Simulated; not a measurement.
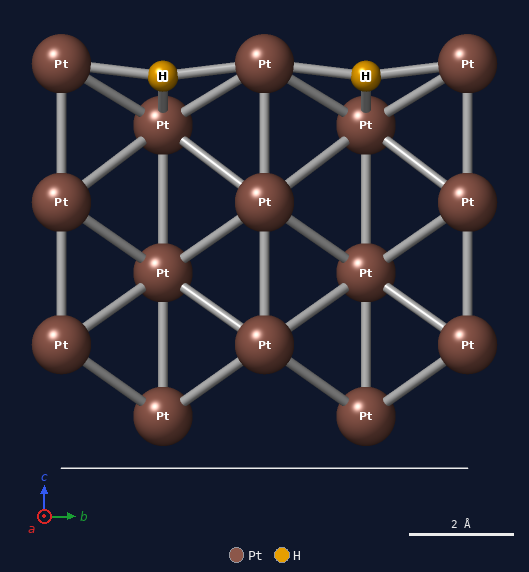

A slab of composition HPt$_{6}$ (cut from the Fm-3m phase), before the constrained relaxation. The picture is a ball-and-stick view of the 3 × 2 repeat of the cell, outlined in the plane, without the vacuum, seen along the a axis.

Case: H put at a bridge Pt-Pt site. The slab is the (1 1 0) face of Pt with H on it. 3 atoms are held fixed.

Level of theory: DFT PBEsol, scalar-relativistic, plane waves, PAW.

The input:
```yaml
crystal:
  lattice:
    - [2.7704872841, 0.0, 0.0]
    - [0.0, 3.9180606916, 0.0]
    - [0.0, 0.0, 25.9262182103]
  atoms:
    - { symbol: Pt, position: [0.5, 0.5, 0.3278534467] }
    - { symbol: Pt, position: [0.0, 0.0, 0.3812836705] }
    - { symbol: Pt, position: [0.5, 0.5, 0.4347138944] }
    - { symbol: Pt, position: [0.0, 0.0, 0.4870824476] }
    - { symbol: Pt, position: [0.5, 0.5, 0.5445585036] }
    - { symbol: Pt, position: [0.0, 0.0, 0.5903142668] }
    - { symbol: H, position: [0.0, 0.5, 0.5810572283] }
basis:
  ecutwfc: 420
kpoints:
  mp_grid: { grid: [10, 7, 1] }
hamiltonian:
  xc: pbesol
scf:
  occupations: { method: gaussian, width: 0.1 }
output:
  forces: true
  eigenvalues: true
  write_density: true
  write_potential: true
  elf: true
  volumetric_format: npy
relax:
  adjacent_minimum: "off"
  f_tol: 0.03
  max_steps: 70
  constraints: [{ sites: [0, 1, 2] }]
efield:
  axis: 3
  dipole_correction: true
  ramp_width: 0.04
```

Run as
```bash
dft run input.yaml --threads 2 --pin off --max-ram 5120MiB --backend cpu --events-out ev --progress --plain --runs-dir out
```

Predict the outcome.

Answer. H7 moves most: 0.54 Å along the normal (+c). Largest moves by element: H 0.54 Å, Pt 0.09 Å. The cell doesn't change. Among the contacts that change: Pt5–H7 1.678 → 2.048 Å, Pt4–Pt6 2.676 → 2.752 Å, Pt5–Pt6 2.677 → 2.726 Å, Pt3–Pt5 2.848 → 2.827 Å. Among the angles between lasting bonds that change: Pt5–H7–Pt5 111.3° → 85.1°, Pt5–H7–Pt6 93.9° → 85.4°. Over 4 accepted moves (5 points after the start) the energy falls by 0.439 eV per cell of the calculation. The largest force component left free by the constraints goes from 1.9 to 0.015 eV/Å. 1 step only repeated the SCF at the same geometry. Cost: 3.1 min on 2 threads of Arm Neoverse V2, with other jobs on the host, peak memory 0.69 GiB.

Step by step:

```csv
step,"E − E(0), meV/atom","largest force component, eV/Å",note
0,0.00,1.9409,
1,-40.57,0.9262,
2,-59.61,0.3020,
3,-62.57,0.0998,
4,-62.71,0.0153,
5,-62.71,0.0154,"same geometry, SCF repeated"
```

After the run, drawn alike:

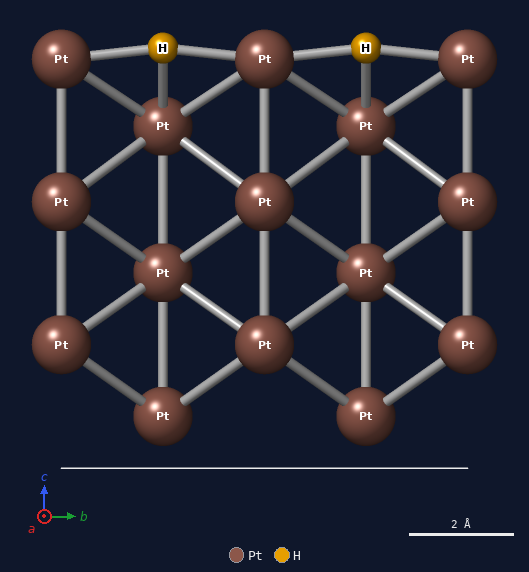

Limits of the set-up: the periodic images lie only 2.8 Å apart, so the values are limited by the cell's size.
